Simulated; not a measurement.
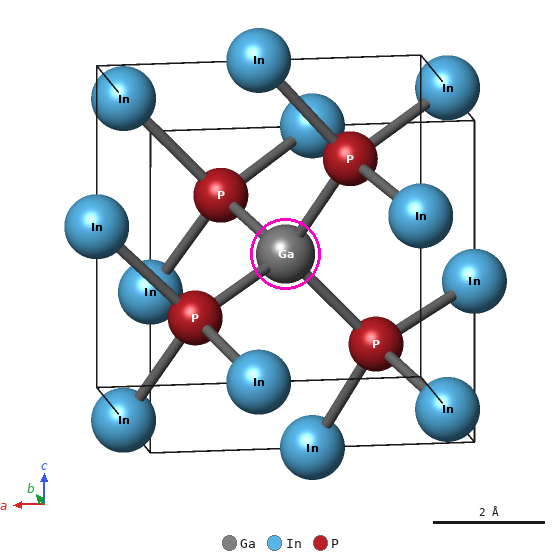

We look at a ball-and-stick model of the crystal from a general direction. The supercell is drawn as a box. The host is InP, in a cell of 8 sites, and the cell is neutral. A ring marks the defect's site.

> How does this supercell depart from the perfect host?

Gallium on an indium site (a substitutional impurity). It is bonded to four P in a tetrahedral arrangement at about 2.5 Å.

The atoms were relaxed in the host's cell with the program, DFT PBE, scalar-relativistic, plane waves, PAW.

The PBE relaxation behind this (8 atoms in its input) took 2.7 s (wall time) on 4 threads of Intel Xeon 6975P-C (Granite Rapids), with a peak memory of 0.57 GiB. The machine was shared, so the time is rough. The program was a development build.
